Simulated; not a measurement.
## CdHg2Te4: single-point calculation

- system: CdHg2Te4 (P-4m2, 7 atoms in the cell)
- method: DFT LDA, scalar-relativistic, plane waves, PAW, PAW set soft_1, no spin polarisation

The structure derives from a Materials Project entry. Figures and captions count atoms from 1; the log counts them from 0 in places.

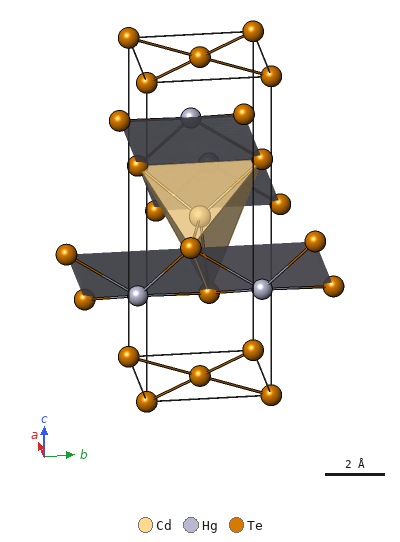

**Figure 1.** The structure as given in the input (polyhedral view of the cell of the calculation, seen at an oblique angle; polyhedra are completed across the faces of the cell).

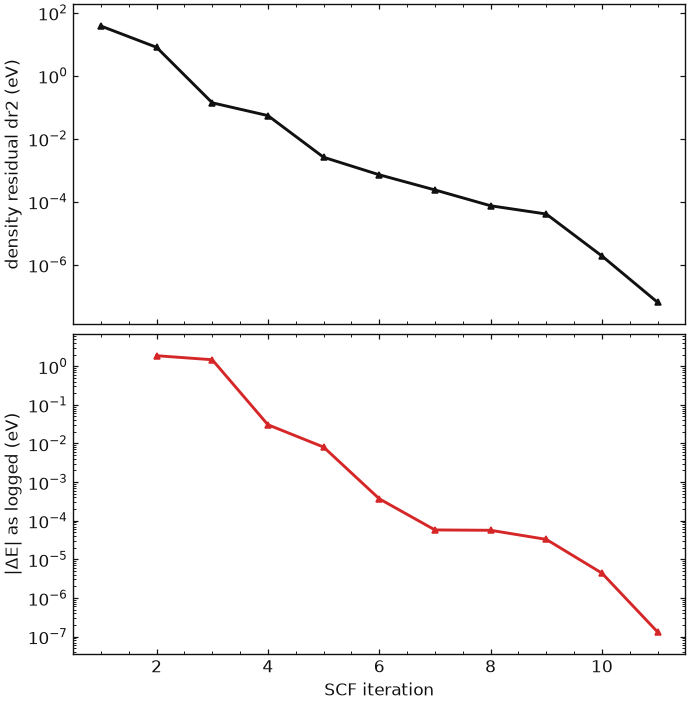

**Figure 2.** Convergence of the self-consistent field: density residual dr2 and size of the energy change against the SCF iteration. The residual falls at every step.

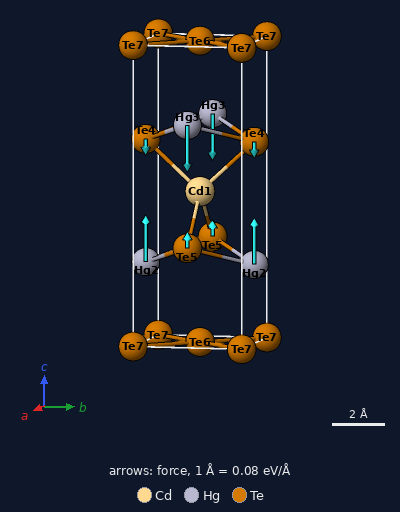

**Figure 3.** Forces on the atoms as teal arrows (ball-and-stick view of the cell of the calculation, seen slightly off an axis; atoms are numbered from 1 in the order of the input). The largest act on Hg2, Hg3 (0.15 eV/Å); Te4, Te5 (0.05 eV/Å). The geometry is not a stationary point of this energy.

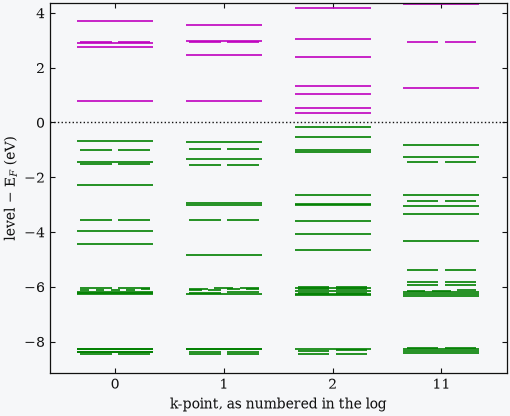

**Figure 4.** Kohn–Sham levels near the Fermi level (dotted) at the few k-points that the log prints; levels within 0.02 eV of each other stand side by side. The system is metallic on the full mesh.

The input that produced these results follows, with the program's output.

Input file
```yaml
crystal:
  lattice:
    - [4.3278635, 0.0, 0.0]
    - [0.0, 4.3278635, 0.0]
    - [0.0, 0.0, 11.770303]
  atoms:
    - { symbol: Cd, position: [0.5, 0.5, 0.5] }
    - { symbol: Hg, position: [0.5, 0.0, 0.261706] }
    - { symbol: Hg, position: [0.0, 0.5, 0.738294] }
    - { symbol: Te, position: [0.5, 0.0, 0.669289] }
    - { symbol: Te, position: [0.0, 0.5, 0.330711] }
    - { symbol: Te, position: [0.5, 0.5, 0.0] }
    - { symbol: Te, position: [0.0, 0.0, 0.0] }
basis:
  ecutwfc: 420
kpoints:
  mp_grid: { grid: [4, 4, 2] }
hamiltonian:
  xc: lda
  pseudopotentials: { kind: paw, paw: { folder: soft_1 } }
scf:
  occupations: { method: gaussian, width: 0.1 }
output:
  forces: true
  stress: true
  eigenvalues: true
```

Launched with:
```bash
dft run input.yaml --threads 4 --pin off --max-ram 8192MiB --backend cpu --events-out ev --progress --plain --runs-dir out
```

The program's output
```
Warning: [file] the record states the generating functional pbe (its physics header spells it `PBE`), which answers neither for hamiltonian.xc's functional nor for the lda family's — results may be inconsistent (PPs are generated against a specific XC)
Warning: [file] the record states the generating functional pbe (its physics header spells it `PBE`), which answers neither for hamiltonian.xc's functional nor for the lda family's — results may be inconsistent (PPs are generated against a specific XC)
Warning: [file] the record states the generating functional pbe (its physics header spells it `PBE`), which answers neither for hamiltonian.xc's functional nor for the lda family's — results may be inconsistent (PPs are generated against a specific XC)
Engine: dft, aarch64-unknown-linux-gnu
Pseudopotentials: kind: paw
Pseudopotential: Cd, paw, valence charge 20, recommended cutoff 420 eV (normal), [file]
Pseudopotential: Hg, paw, valence charge 20, recommended cutoff 420 eV (normal), [file]
Pseudopotential: Te, paw, valence charge 16, recommended cutoff 420 eV (normal), [file]
Functional definition: SPW92
  exchange = slater_x
  correlation = pw_c
Crystal: 7 atoms, lattice volume = 220.463 Å³
Basis set: ecut = 420 eV, 4319 PW (Γ)
Bands: 75, of which v1, the nominal top of the filled ones, is band 62 counted from 1 (61 counted from 0)
Symmetry: 8 space group operations
Space group: P-4m2 (ITA 115), of the structure as read, at distance tolerance 6.0e-5 Å
k-points: 12 of 32
Non-local potential: Cd, projectors of the file, l = 0: 3, l = 1: 2, l = 2: 2, l = 3: 1
Non-local potential: Hg, projectors of the file, l = 0: 3, l = 1: 2, l = 2: 2, l = 3: 1
Non-local potential: Te, projectors of the file, l = 0: 2, l = 1: 2, l = 2: 2, l = 3: 1
PAW form: soft (Blöchl's): semilocal exchange-correlation on the pseudo side does not see the compensation charge
PAW frozen core: Cd, regenerated for the run's functional, and the local potential with it (the file was generated under x = pbe(κ = 0.804, μ = 0.2195149727645171), c = pbe(β = 0.06672455060314922))
PAW frozen core: Hg, regenerated for the run's functional, and the local potential with it (the file was generated under x = pbe(κ = 0.804, μ = 0.2195149727645171), c = pbe(β = 0.06672455060314922))
PAW frozen core: Te, regenerated for the run's functional, and the local potential with it (the file was generated under x = pbe(κ = 0.804, μ = 0.2195149727645171), c = pbe(β = 0.06672455060314922))
PAW one-centre angular grid: Cd, 590 points (default); XC on 64 Gauss nodes
PAW one-centre angular grid: Hg, 590 points (default); XC on 64 Gauss nodes
PAW one-centre angular grid: Te, 590 points (default); XC on 64 Gauss nodes
Initial density: superposition of atomic densities (chi_scale 0.1, normalization cell, long waves kept (reshape's long-wave potential 0.89 eV rms))
Initial wavefunctions: pseudopotential atomic-orbital guess
Functional: x = slater, c = lda
SCF iter   1: F=—  HF=-62477.902271 eV  |F-HF|=—  |Δ(HF+E_count)|=         —  Δρ=3.43e-2  dr2=3.75e1  ethr=3.10e-3  ⟨swp⟩=7.8  Hψ=3845  notcnv=0  defer=9
preconditioner: auto → LDOS  [metal: Δε(μ)=0.054 eV  Ē_g=9.972 eV  σ=0.100 eV  W_gap=0.30  n_scr=56 (ndim 8)  ℏωp=19.4 eV  f_vac=0.035  D(μ)=3.23/eV (n_scr^D=18)  β→1.0]
SCF iter   2: F=—  HF=-62476.033775 eV  |F-HF|=—  |Δ(HF+E_count)|=    1.87e0  Δρ=3.57e-2  dr2=7.91e0  ethr=3.10e-3  ⟨swp⟩=3.8  Hψ=1938  notcnv=0  defer=72
SCF iter   3: F=—  HF=-62474.561707 eV  |F-HF|=—  |Δ(HF+E_count)|=    1.47e0  Δρ=6.72e-3  dr2=1.37e-1  ethr=3.10e-3  ⟨swp⟩=3.2  Hψ=1878  notcnv=0  defer=49
automatic band count: iteration 3 solves 73 bands in place of 75: the levels show a gap, and the empty bands left out lie too high to hold charge; the band table lists the bands solved (type scf.n_extra_bands for more)
SCF iter   4: F=—  HF=-62474.531205 eV  |F-HF|=—  |Δ(HF+E_count)|=   3.05e-2  Δρ=3.42e-3  dr2=5.38e-2  ethr=1.10e-4  ⟨swp⟩=5.8  Hψ=2677  notcnv=0  defer=68
automatic band count: iteration 4 solves 75 bands in place of 73: the levels no longer show a gap clear of their residuals, so the SCF keeps every band
SCF iter   5: F=—  HF=-62474.523156 eV  |F-HF|=—  |Δ(HF+E_count)|=   8.05e-3  Δρ=8.58e-4  dr2=2.56e-3  ethr=4.34e-5  ⟨swp⟩=2.1  Hψ=1511  notcnv=0  defer=69
SCF iter   6: F=—  HF=-62474.522787 eV  |F-HF|=—  |Δ(HF+E_count)|=   3.69e-4  Δρ=3.86e-4  dr2=7.11e-4  ethr=2.06e-6  ⟨swp⟩=2.0  Hψ=1137  notcnv=0  defer=69
SCF iter   7: F=—  HF=-62474.522729 eV  |F-HF|=—  |Δ(HF+E_count)|=   5.76e-5  Δρ=2.25e-4  dr2=2.35e-4  ethr=5.73e-7  ⟨swp⟩=2.0  Hψ=1141  notcnv=0  defer=69
SCF iter   8: F=—  HF=-62474.522672 eV  |F-HF|=—  |Δ(HF+E_count)|=   5.64e-5  Δρ=1.01e-4  dr2=7.39e-5  ethr=1.90e-7  ⟨swp⟩=2.0  Hψ=1150  notcnv=0  defer=69
SCF iter   9: F=—  HF=-62474.522640 eV  |F-HF|=—  |Δ(HF+E_count)|=   3.28e-5  Δρ=6.73e-5  dr2=4.04e-5  ethr=5.96e-8  ⟨swp⟩=2.0  Hψ=1154  notcnv=0  defer=69
SCF iter  10: F=—  HF=-62474.522635 eV  |F-HF|=—  |Δ(HF+E_count)|=   4.38e-6  Δρ=1.30e-5  dr2=1.88e-6  ethr=3.26e-8  ⟨swp⟩=1.2  Hψ=832  notcnv=0  defer=69
SCF iter  11: F=-62474.522635 eV  HF=-62474.522635 eV  |F-HF|=4.61e-8  |Δ(HF+E_count)|=   1.31e-7  Δρ=4.74e-6  dr2=6.36e-8  ethr=8.06e-11  ⟨swp⟩=13.3  Hψ=5271  notcnv=0
SCF 1 converged in 11 iterations: F = -62474.522635 eV  dr2 = 6.36e-8
  greatest PAW one-centre occupation: 1.001 electrons in one spin orbital (limit 2), on the Cd atom at site 0 (counted from 0), in its partial waves of l = 0
SCF converged after 11 iterations
Free energy (F): -62474.522635 eV
Harris-Foulkes:  -62474.522635 eV  (|F-HF|=4.61e-8)
Internal energy: -62474.498585 eV  (E = F + TS)
E sigma→0 (E₀):  -62474.510610 eV
Entropy (-TS):   -0.024050 eV (-3.436 meV/atom)
Fermi energy:    8.908656 eV
--- Per-component energies (eV) ---
  E_band       = -2500.587268
  E_kinetic    = 2280.613465
  E_local      = -16459.843241  (includes V_loc(G=0)·N_el)
  E_nonlocal   = 591.038107
  E_hartree    = 7628.272050
  E_xc         = -1058.599017
  E_vxc        = -1100.870885  (∫ρ·V_xc dr)
  E_paw        = -41368.208089  (= ΣΔE_a)
  E_vpaw       = -3068.063770  (= ΣTr[D̂ρ^β])
  E_aug_tail   = 0.001360  (compensation charges beyond the density's cutoff)
  E_ewald      = -14092.406647
  E_core_change = 4.633428  (= ΣΔE_core)
  E_smearing   = -0.024050  (= −TS)
  E_closure    = -0.000000  (closes the sum)
  Σ components = -62474.522635   (vs F -62474.522635, Δ=0.00e0)
--- Forces (eV/Å), atoms counted from 1 ---
  atom   1  Cd     0.00000000    -0.00000000    -0.00000000
  atom   2  Hg    -0.00000000     0.00000000     0.14908963
  atom   3  Hg    -0.00000000     0.00000000    -0.14908963
  atom   4  Te     0.00000000    -0.00000000    -0.05444422
  atom   5  Te     0.00000000     0.00000000     0.05444422
  atom   6  Te     0.00000000    -0.00000000    -0.00000000
  atom   7  Te     0.00000000     0.00000000    -0.00000000
  max |Σ_I F_I| component: 1.60e-16 eV/Å
--- Stress (GPa, compression-positive) ---
       -4.307229       0.000000       0.000000
        0.000000      -4.307229       0.000000
        0.000000       0.000000      -3.962277
  P = ⅓ Tr σ = -4.1922 GPa (-41.922 kbar)
--- Band table (eV; the first three rows and the last of 12) ---
  k-point 0: bands = ["-105.5618", "-105.5618", "-93.3256", "-54.4608", "-54.4581", "-54.4581", "-53.7673", "-53.7673", "-53.7585", "-53.7585", "-53.7489", "-53.7489", "-27.9870", "-27.9466", "-27.8645", "-27.8260", "-27.7862", "-27.7862", "-27.7473", "-27.6958", "-27.6958", "-27.6373", "-27.5908", "-27.5907", "-27.5867", "-27.5867", "-27.5586", "-27.5586", "-27.5477", "-27.5477", "-27.5397", "-27.5397", "-3.9838", "-2.5220", "-2.3303", "0.4451", "0.4451", "0.5202", "0.5412", "0.6227", "0.6438", "2.6462", "2.6794", "2.7232", "2.8044", "2.8058", "2.8058", "2.8058", "2.8116", "2.8686", "2.8686", "4.4560", "4.9635", "5.3503", "5.3503", "6.6236", "7.4020", "7.4020", "7.4589", "7.9117", "7.9117", "8.2504", "9.7058", "11.6774", "11.8020", "11.8419", "11.8419", "12.6291", "13.4520", "13.9821", "13.9821", "14.0289", "14.4092", "14.9519", "14.9519"]
  k-point 1: bands = ["-105.5618", "-105.5618", "-93.3256", "-54.4608", "-54.4581", "-54.4581", "-53.7673", "-53.7673", "-53.7585", "-53.7585", "-53.7489", "-53.7489", "-27.9870", "-27.9466", "-27.8645", "-27.8260", "-27.7862", "-27.7862", "-27.7473", "-27.6958", "-27.6958", "-27.6373", "-27.5908", "-27.5907", "-27.5867", "-27.5867", "-27.5586", "-27.5586", "-27.5477", "-27.5477", "-27.5397", "-27.5397", "-3.9826", "-2.5477", "-2.3045", "0.4451", "0.4451", "0.5253", "0.5425", "0.6213", "0.6438", "2.6357", "2.6998", "2.7049", "2.8044", "2.8059", "2.8165", "2.8165", "2.8446", "2.8571", "2.8571", "4.0753", "5.3562", "5.3562", "5.8784", "5.9852", "7.3576", "7.3576", "7.5654", "7.9579", "7.9579", "8.2089", "9.7058", "11.3551", "11.8423", "11.8423", "11.8871", "12.4543", "13.7896", "13.7896", "13.9912", "14.2787", "14.8455", "15.4924", "15.4924"]
  k-point 2: bands = ["-105.5618", "-105.5618", "-93.3256", "-54.4608", "-54.4581", "-54.4581", "-53.7674", "-53.7673", "-53.7585", "-53.7585", "-53.7490", "-53.7489", "-27.9678", "-27.9412", "-27.8688", "-27.8461", "-27.7855", "-27.7853", "-27.7435", "-27.6968", "-27.6967", "-27.6406", "-27.5903", "-27.5902", "-27.5868", "-27.5868", "-27.5588", "-27.5586", "-27.5478", "-27.5477", "-27.5395", "-27.5395", "-3.5465", "-2.3027", "-2.1607", "-0.5034", "0.4442", "0.4492", "0.5819", "0.5949", "0.6256", "2.6149", "2.6446", "2.6679", "2.6821", "2.7657", "2.8259", "2.8450", "2.8602", "2.8868", "2.8917", "4.2669", "4.8206", "5.3238", "5.9048", "5.9341", "6.2609", "7.8464", "7.8964", "8.3948", "8.7558", "9.2613", "9.4537", "9.9393", "10.2441", "11.2814", "11.9574", "13.0713", "13.6115", "13.8325", "13.9448", "14.2991", "14.8789", "15.0332", "15.2389"]
  k-point 11: bands = ["-105.5618", "-105.5618", "-93.3256", "-54.4608", "-54.4582", "-54.4582", "-53.7674", "-53.7674", "-53.7585", "-53.7585", "-53.7491", "-53.7491", "-27.9444", "-27.9341", "-27.8893", "-27.8729", "-27.7872", "-27.7872", "-27.7269", "-27.6954", "-27.6954", "-27.6376", "-27.5887", "-27.5887", "-27.5873", "-27.5873", "-27.5590", "-27.5587", "-27.5480", "-27.5479", "-27.5390", "-27.5390", "-1.8901", "-1.8901", "-1.7669", "-1.7089", "0.5003", "0.5509", "0.6227", "0.6722", "0.6722", "2.5727", "2.6617", "2.7354", "2.7682", "2.7682", "2.7782", "2.9890", "2.9890", "3.0916", "3.0916", "3.5386", "3.5386", "4.5886", "5.5804", "5.8742", "6.0430", "6.0430", "6.2477", "7.4538", "7.4538", "7.6389", "8.0995", "10.1733", "11.8383", "11.8383", "13.2292", "13.4827", "13.5316", "13.5316", "13.5832", "13.5832", "14.1452", "16.6873", "17.3422"]
```

Results in brief

```json
{"quantity": "outcome", "value": "converged"}
{"quantity": "space group (tolerance 0.01 Å)", "value": "P-4m2 (115)"}
{"quantity": "electrons treated", "value": "124"}
{"quantity": "free energy", "value": "−62474.5226 eV"}
{"quantity": "Fermi energy", "value": "8.909 eV"}
{"quantity": "gap on the k-point mesh", "value": "none (metallic)"}
{"quantity": "pressure", "value": "−4.19 GPa"}
{"quantity": "largest force (length of the vector)", "value": "0.149 eV/Å"}
{"quantity": "hardware", "value": "4 threads of Arm Neoverse N1, 98 GiB of memory available, shared host"}
{"quantity": "wall time", "value": "8.8 s (CPU time 32 s)"}
{"quantity": "peak memory", "value": "0.67 GiB"}
```

Remarks

The program warns: the PAW datasets were made with another functional. Spin–orbit coupling is left out, which matters for Hg.
